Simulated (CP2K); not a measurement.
## A series of single points on MoPt

System: MoPt (P-6m2, 2 atoms in the cell).
Method: Kohn-Sham DFT of a periodic cell, PBE, GTH-PBE with UZH-TZVP basis, no spin polarisation (CP2K 2026.2).

The 6 runs differ only in the geometry, by an even scaling of the cell at fixed fractional positions. The structure derives from a Materials Project entry.

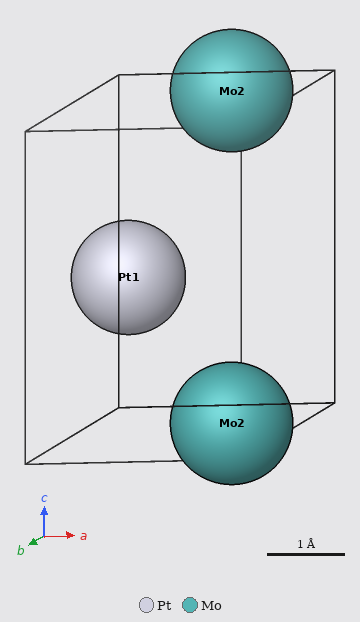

Figure 1. The structure of run 4 (spheres-only view of the cell of the calculation, seen at an oblique angle; atoms are numbered from 1 in the order of the input).

## Input of run 4
```
&GLOBAL
  PROJECT mopt_eos
  RUN_TYPE ENERGY_FORCE
  PRINT_LEVEL LOW
&END GLOBAL
&FORCE_EVAL
  METHOD QS
  STRESS_TENSOR ANALYTICAL
  &DFT
    BASIS_SET_FILE_NAME BASIS_MOLOPT_UZH
    POTENTIAL_FILE_NAME POTENTIAL_UZH
    WFN_RESTART_FILE_NAME previous-RESTART.kp
    &MGRID
      CUTOFF 450
      REL_CUTOFF 60
      NGRIDS 5
    &END MGRID
    &QS
      METHOD GPW
      EPS_DEFAULT 1.0E-10
    &END QS
    &KPOINTS
      SCHEME MONKHORST-PACK 11 11 6
      GAMMA_CENTERED T
      SYMMETRY T
      SYMMETRY_BACKEND SPGLIB
    &END KPOINTS
    &SCF
      SCF_GUESS RESTART
      EPS_SCF 1.0E-6
      MAX_SCF 100
      ADDED_MOS 16
      CHOLESKY OFF
      EPS_EIGVAL 1.0E-7
      &DIAGONALIZATION ON
        ALGORITHM STANDARD
      &END DIAGONALIZATION
      &MIXING ON
        METHOD BROYDEN_MIXING
        ALPHA 0.4
        BETA 1.5
        NBUFFER 8
      &END MIXING
      &SMEAR ON
        METHOD FERMI_DIRAC
        ELECTRONIC_TEMPERATURE [K] 580.226
      &END SMEAR
    &END SCF
    &XC
      &XC_FUNCTIONAL
        &GGA_X_PBE
        &END GGA_X_PBE
        &GGA_C_PBE
        &END GGA_C_PBE
      &END XC_FUNCTIONAL
    &END XC
    &PRINT
      &KPOINTS ON
      &END KPOINTS
      &MULLIKEN ON
      &END MULLIKEN
      &MO ON
        ENERGIES T
        OCCUPATION_NUMBERS T
        &EACH
          QS_SCF 0
        &END EACH
        ADD_LAST NUMERIC
      &END MO
    &END PRINT
  &END DFT
  &SUBSYS
    &CELL
      ABC 2.8401605351 2.8401605350 4.5570695890
      ALPHA_BETA_GAMMA 90.0000000000 90.0000000000 120.0000000004
      PERIODIC XYZ
    &END CELL
    &COORD
      Pt  -0.0000000001 1.6397674495 2.2785347945
      Mo  1.4200802677 0.8198837246 0.0000000000
    &END COORD
    &KIND Pt
      BASIS_SET TZVP-MOLOPT-PBE-GTH-q18
      POTENTIAL GTH-PBE-q18
    &END KIND
    &KIND Mo
      BASIS_SET TZVP-MOLOPT-PBE-GTH-q14
      POTENTIAL GTH-PBE-q14
    &END KIND
    &PRINT
      &ATOMIC_COORDINATES ON
      &END ATOMIC_COORDINATES
      &CELL ON
      &END CELL
    &END PRINT
  &END SUBSYS
  &PRINT
    &FORCES ON
    &END FORCES
    &STRESS_TENSOR ON
    &END STRESS_TENSOR
  &END PRINT
&END FORCE_EVAL
```

Command:
```bash
OMP_NUM_THREADS=1 cp2k.psmp -i mopt_eos.inp -o mopt_eos.out
```

Run 3 has the same physical settings and fractional positions; its lattice vectors (Å) are:
```
   2.802538    0.000000    0.000000
  -1.401269    2.427069    0.000000
   0.000000    0.000000    4.496704
```

## Results, with one run withheld

| run | volume per atom (Å³) | free energy per atom, from the lowest run given (meV) | pressure (GPa) |
| --- | --- | --- | --- |
| 1 | 14.669 | 39.37 | 17.88 |
| 2 | 14.981 | 11.52 | 10.85 |
| 3 | 15.293 | ? | ? |
| 4 | 15.917 | 0.00 | −5.92 |
| 5 | 16.230 | 15.90 | −10.32 |
| 6 | 16.542 | 39.87 | −14.22 |

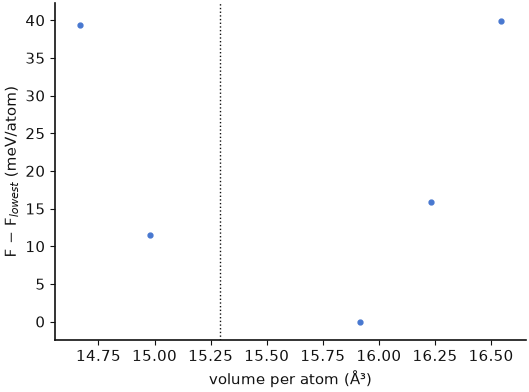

Figure 2. Free energy per atom of the runs given; the dotted line marks run 3.

Fit the runs given and predict run 3.

A cubic polynomial in V^(−2/3) (the Birch–Murnaghan form), fitted to the 5 runs given, misses them by at most 0.01 meV per atom. With x = V^(−2/3) − 0.15990 Å⁻², it reads F = −6.5309 − 1416.5 x + 1.1238e+06 x² + 3.1141e+06 x³ (meV per atom). At run 3 it gives −3.38 meV per atom, and the run itself gives −3.40. The slope of the fit gives a pressure −dF/dV of 4.59 GPa there, and the run prints 4.59 GPa. The fit has its minimum at 15.548 Å³ per atom, where V d²F/dV² gives 267 GPa. Cell shape and fractional positions are held, so this is the stiffness under even scaling; the relaxed bulk modulus wasn't computed.

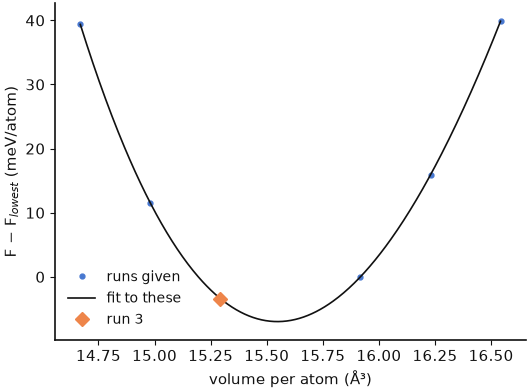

Figure 3. The fit and the withheld run.

## Some lines of the output (run 3)
```
[...]
 CELL| Volume [angstrom^3]:                                            30.586372
 CELL_REF| Volume [angstrom^3]:                                        30.586372
                        Smear method:                                FERMI_DIRAC
  Step     Update method      Time    Convergence         Total energy    Change
  Fermi energy:                                                 0.62516658106270
  Total energy:                                              -188.04197524769680
  Total energy (extrapolated to T->0):                       -188.04178040720646
 MO| E(Fermi):            0.625167 a.u.         17.011648 eV
```

Notes: Spin–orbit coupling is left out, which matters for Pt.

Run times: 6 timed runs behind this (PBE single point; inputs of 2 atoms) took 80 s to 2.1 min of wall time each (median 1.9 min), on one thread of Arm Neoverse V2. The hosts were shared with other jobs.
